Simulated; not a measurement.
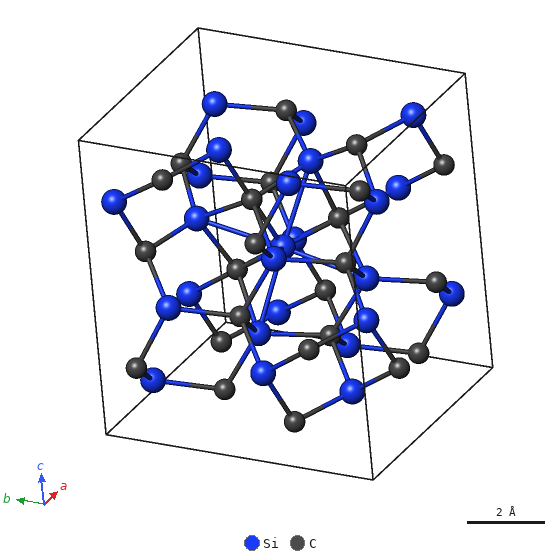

A ball-and-stick picture of a crystal structure, seen from a general direction. The supercell is drawn as a box. The host is SiC, in a cell of 48 sites, and the cell carries a charge of +3.

Identify the point defect.

Answer. An interstitial silicon atom. It is bonded to six Si and three C (about 2.4 Å to Si, 1.8 Å to C).

Run with DFT PBE, scalar-relativistic, plane waves, PAW and these settings: cutoff 420 eV, a 2×2×2 mesh of k-points, Gaussian smearing of 0.01 eV, collinear spins.

Does the defect carry a magnetic moment?

Answer. Yes, a net moment of 1.0 μB per cell in this solution.

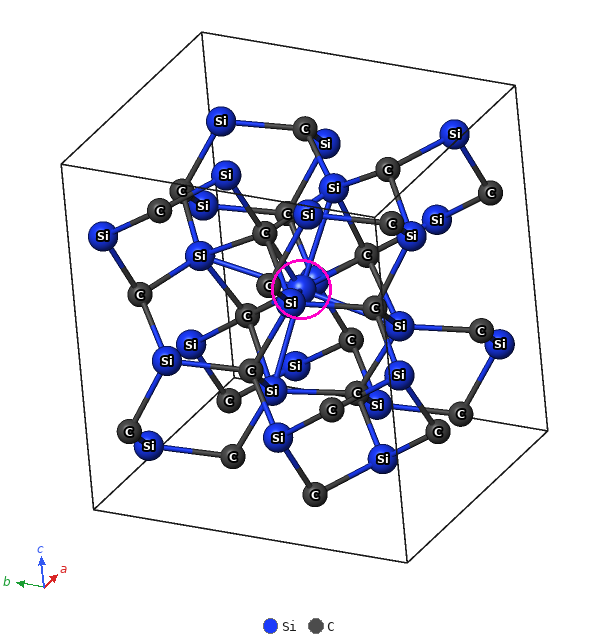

The same cell with a ring at the defect's site.

The atoms were relaxed in the host's cell with DFT PBE, scalar-relativistic, plane waves, PAW.

Run time: the PBE relaxation behind this (49 atoms in its input) took 1.8 min on 4 threads of Arm Neoverse V1, with a peak memory of 1.6 GiB. The machine was shared with other jobs. The program was a development build.
